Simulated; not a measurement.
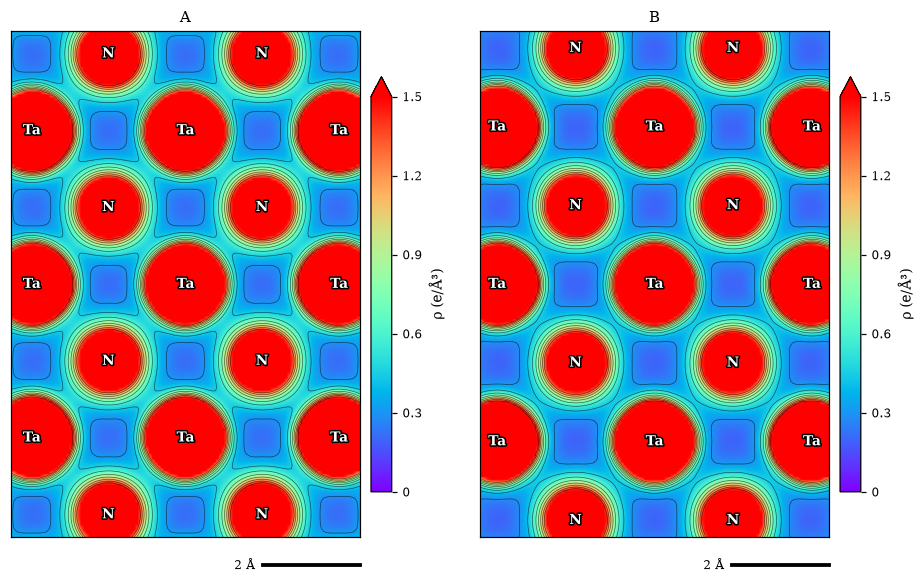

TaN. The valence charge density (pseudo) of two cells that differ in size and shape, on the (110) plane of each (indices in the axes of the calculation cell), at one length scale and on one colour scale; one has 10.6 and the other 11.1 Å³ an atom.

Space group I4/mmm.

Method: DFT r2SCAN, scalar-relativistic, plane waves, PAW.

Which is the denser cell? Describe the effect of the change.

Panel A is the smaller cell, by 5 % in volume. From the larger cell to the smaller, one Ta–N contact goes from 2.29 to 2.23 Å, and the density at its midpoint from 0.44 to 0.49 e/Å³; the pressure goes from −10 to 2.9 GPa.

Of two timed runs behind this (r2SCAN single point; inputs of 2 atoms), the shorter took 26 s of wall time and the longer 27 s, on one thread of Intel Xeon at 2.7 GHz. The hosts were shared with other jobs. The program was a development build.
